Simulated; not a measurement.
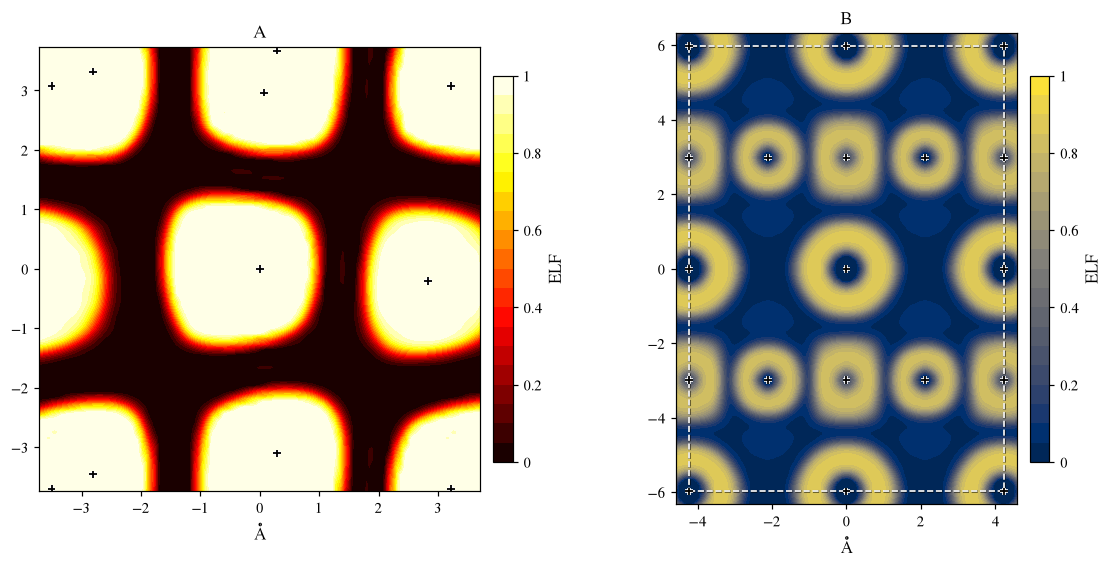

The electron localisation function of 2 systems, each on a plane through atoms (crosses mark nuclei in the plane).

The calculation used an electronic-structure code, DFT PBE, scalar-relativistic, plane waves, PAW.

System 1: BaZrO3, the (011) plane of the calculation cell. Space group Pm-3m; a structure from a database of computed crystals, not necessarily the ambient phase.

System 2: H (cell with a defect), the (100) plane of the calculation cell. Computed without spin polarisation.

```
CELL_PARAMETERS angstrom
-3.54602 5.70247 0.00000
-3.54602 -5.70247 0.00000
0.00000 0.00000 6.77549
ATOMIC_POSITIONS crystal
H 0.04110 0.95890 0.97073
H 0.75769 0.24231 0.00186
H 0.76320 0.66668 0.97195
H 0.21426 0.12341 0.97151
H 0.33332 0.23680 0.97195
H 0.82365 0.17635 0.00106
H 0.87659 0.78574 0.97151
H 0.28222 0.24909 0.45560
H 0.27286 0.72714 0.59407
H 0.75029 0.24971 0.43934
H 0.75091 0.71778 0.45560
H 0.18772 0.27063 0.49141
H 0.21214 0.78786 0.63687
H 0.72768 0.27232 0.54342
H 0.72937 0.81228 0.49141
```

> Which map belongs to which system?

Panel A is system 2, H: the plane holds H. H–H (0.75 Å): the ELF peaks at about 1 between the atoms. Panel B is system 1, BaZrO3: the plane holds Ba, Zr and O. Zr–O (2.11 Å): the ELF peaks at about 0.85 in the valence shell of O, 0.6 Å from its nucleus, and drops to about 0.20 between the two atoms (no shared electron pair shows on this line).

Wall time of the runs: PBE single point (40 atoms), 5.3 s on 4 threads of Arm Neoverse V1; PBE relaxation (15 atoms), 53 s on 4 threads of AMD EPYC 9R45 (Zen 5). Launch command of the longer: `dft run input.yaml --threads 4 --pin off --max-ram 9216MiB --backend cpu --events-out ev --progress --plain --runs-dir out`. The times give a sense of scale, and aren't a controlled comparison. The hosts were shared, so the times are rough. The program was a development build.
